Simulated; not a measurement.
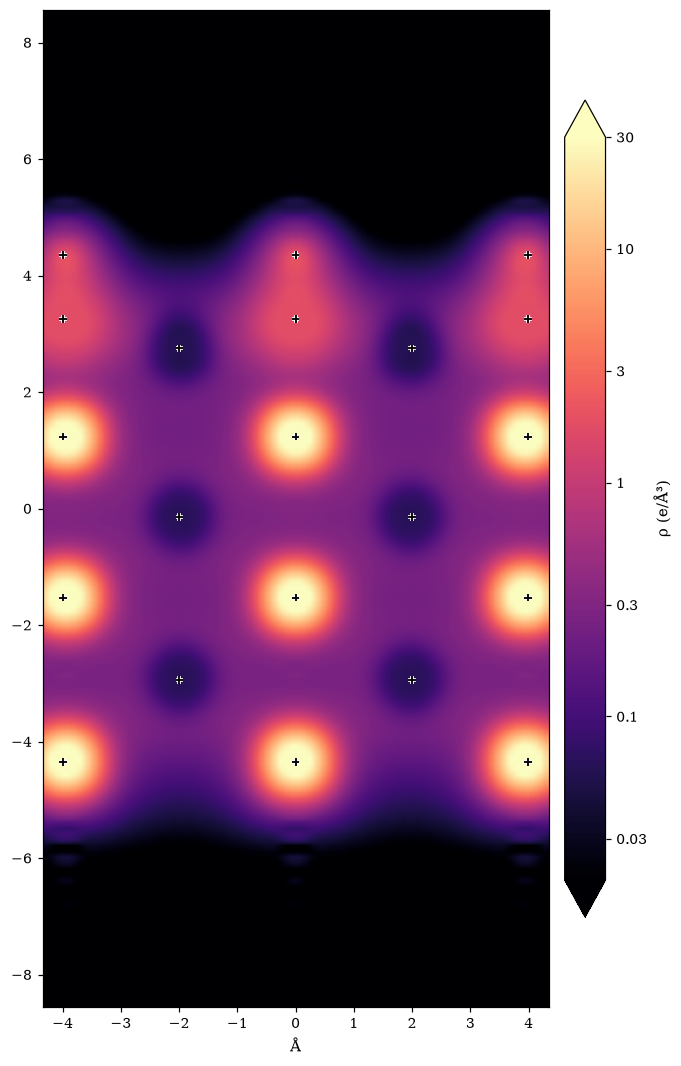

The valence charge density (pseudo) on a plane through atoms (crosses mark nuclei in the plane).

These are results of DFT PBEsol, scalar-relativistic, plane waves, PAW, not measurements.

Candidates:
A. TlSi31 (cell charge −1, with a compensating background) (cell with a defect), a = 9.41 Å, b = 9.41 Å, c = 9.41 Å, α = 109.47°, β = 109.47°, γ = 109.47°. 
B. Al3Co3HC (slab), a = 2.82 Å, b = 2.82 Å, c = 27.16 Å, α = 90.00°, β = 90.00°, γ = 90.00°. Relaxed with some atoms or directions held in place (force components of up to 1.0 eV/Å remain); computed without spin polarisation.

Which candidate gave the map?

Candidate B: Al3Co3HC on the (11̄0) plane of the calculation cell, a cut from vacuum to vacuum, which holds Co, Al, C and H. C–H (1.10 Å): the density is about 1.8 e/Å³ at the midpoint. Co–C (2.02 Å): the density is about 0.6 e/Å³ at the midpoint.

Of two timed runs behind this (PBEsol relaxation; inputs of 8 to 32 atoms), the shorter needed 1.8 min of wall time and the longer 2.6 min, on 2 to 4 threads of Intel Xeon at 2.7 GHz. The hosts were shared, and the program was a development build.
